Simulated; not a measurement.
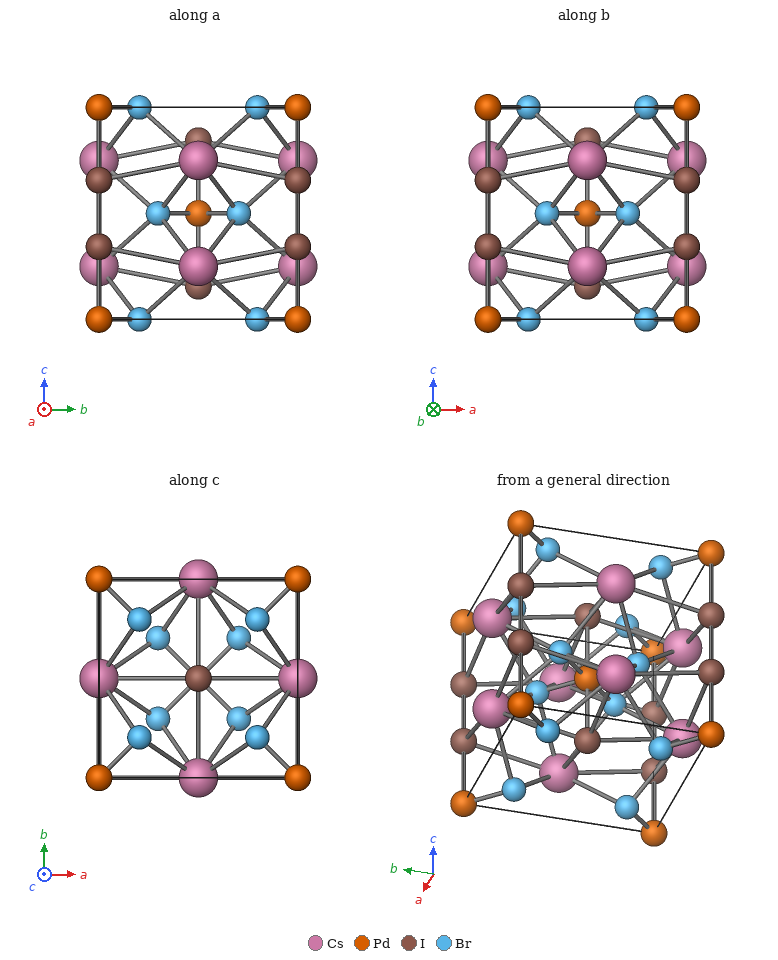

Crystal structure, ball-and-stick style, seen along the a axis, along the b axis, along the c axis and from a general direction. The box is the conventional unit cell; atoms on or close to its faces, edges and corners are drawn wherever they repeat.

The lattice constants are a = 8.61 Å, b = 8.61 Å, c = 9.18 Å, α = 90.00°, β = 90.00°, γ = 90.00°.

Treated as bonds: Br–Cs up to 4.73 Å, Br–Pd up to 3.12 Å, Cs–I up to 4.98 Å, I–I up to 3.22 Å, I–Pd up to 3.61 Å (cut-off distances).

Formula?

Cs₂PdI₂Br₄. The cell holds 4 Cs, 2 Pd, 4 I, 8 Br, counting shared atoms by their share.

Give the crystal system and centring.

Body-centred tetragonal.

State the space group and its number.

I4/mmm (No. 139), with Cs on 4d, Pd on 2a, I on 4e and Br on 8h.

What is Pd bonded to?

Four Br and two I in a distorted octahedral arrangement (about 2.5 Å to Br, 3.2 Å to I).

In how many dimensions do the bonds extend?

With all bonds counted the structure is a three-dimensional framework. Leaving out the bonds to Cs, what remains is PdI2Br4 chains along [001].

The initial geometry was a structure as deposited in the Crystallography Open Database. The geometry comes from a coarse first relaxation with the program, DFT PBE, scalar-relativistic, plane waves, PAW.

Run time: the PBE cell relaxation behind this (9 atoms in its input) needed 75 s of wall time on one thread of Arm Neoverse V1, with a peak memory of 0.69 GiB. Launch command: `dft run input.yaml --threads 1 --pin off --max-ram 2560MiB --backend cpu --events-out ev --progress --plain --runs-dir out`. The host was shared with other jobs. The program was a development build.
